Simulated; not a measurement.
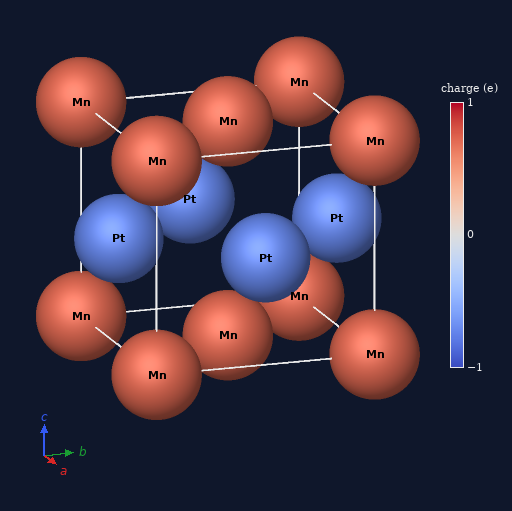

The image is a spheres-only drawing of a crystal, viewed slightly off an axis. The simulation cell is drawn as a box. The atoms of this MnPt cell are coloured by their Bader charge.

Setup: DFT, PAW plane waves, r2SCAN; plane-wave cutoff 500 eV, a 9×9×9 sampling of the Brillouin zone, Fermi-Dirac smearing of 0.1 eV, no spin polarisation (a spin-restricted run, not always the ground state). The pressure of the cell is -24 GPa.

> Which atoms are positive and which negative?

Most positive: Mn; most negative: Pt. Charges: about Mn +0.7 e; Pt -0.7 e.

The picture shows a structure as deposited in the Crystallography Open Database, scaled to 104.4 % of the listed volume; the geometry isn't optimised. It went into a calculation with the program.

At this level of theory the cell isn't at rest (stretched, at -24 GPa), so its distances can differ from those at equilibrium, the more so the softer the solid.

The run behind this (4 atoms in its input) needed 41 s of wall time on one thread (processor not recorded). The program was a development build.
